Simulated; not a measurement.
Read the following structure.

```yaml
crystal:
  lattice:
    - [4.22147, 0.00000, 0.00000]
    - [-2.11073, 3.65590, 0.00000]
    - [0.00000, 0.00000, 6.68038]
  atoms:
    - { symbol: Mg, position: [0.66667, 0.33333, 0.49831] }
    - { symbol: Mg, position: [0.33333, 0.66667, 0.99831] }
    - { symbol: Se, position: [0.66667, 0.33333, 0.87669] }
    - { symbol: Se, position: [0.33333, 0.66667, 0.37669] }
```

> Summarise the structure in words.

The structure is one of MgSe. Space group: P6_3mc (No. 186). Lattice: primitive hexagonal. In terms of structure types, this is wurtzite. In the cell are 2 Mg, 2 Se, which makes 2 formula units. Mg bonds to four Se in a tetrahedral arrangement at 2.53 to 2.57 Å. The coordination shell of Se holds four Mg in a tetrahedral arrangement at 2.53 to 2.57 Å. The bonds build a three-dimensional framework.

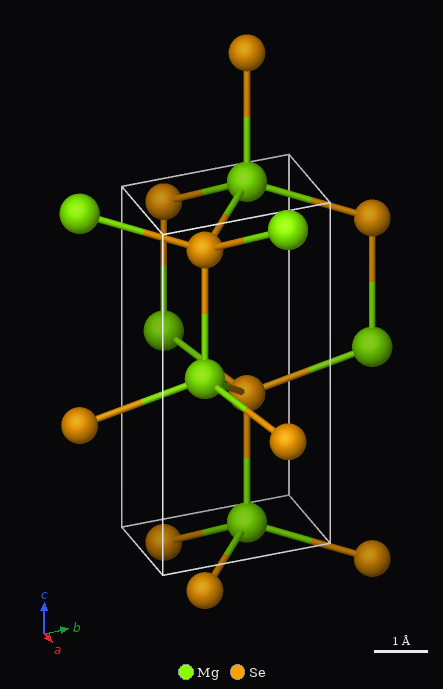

View slightly off an axis, drawn as a ball-and-stick model. The frame is the conventional unit cell; atoms at its boundary are shown with their periodic copies. The first bonded neighbours in the surrounding cells are also shown.

The starting point was a structure listed in the Materials Project. The cell was then strained or its atoms displaced on purpose. An electronic-structure calculation with the program was run on it.

Timing: the run behind this (4 atoms in its input) took 12 s on one thread of Arm Neoverse V1, with a peak memory of 0.49 GiB. The command was `dft run input.yaml --threads 1 --pin off --max-ram 6144MiB --backend cpu --events-out ev --progress --plain --runs-dir out`. The host was shared, so the time is rough. The program was a development build.
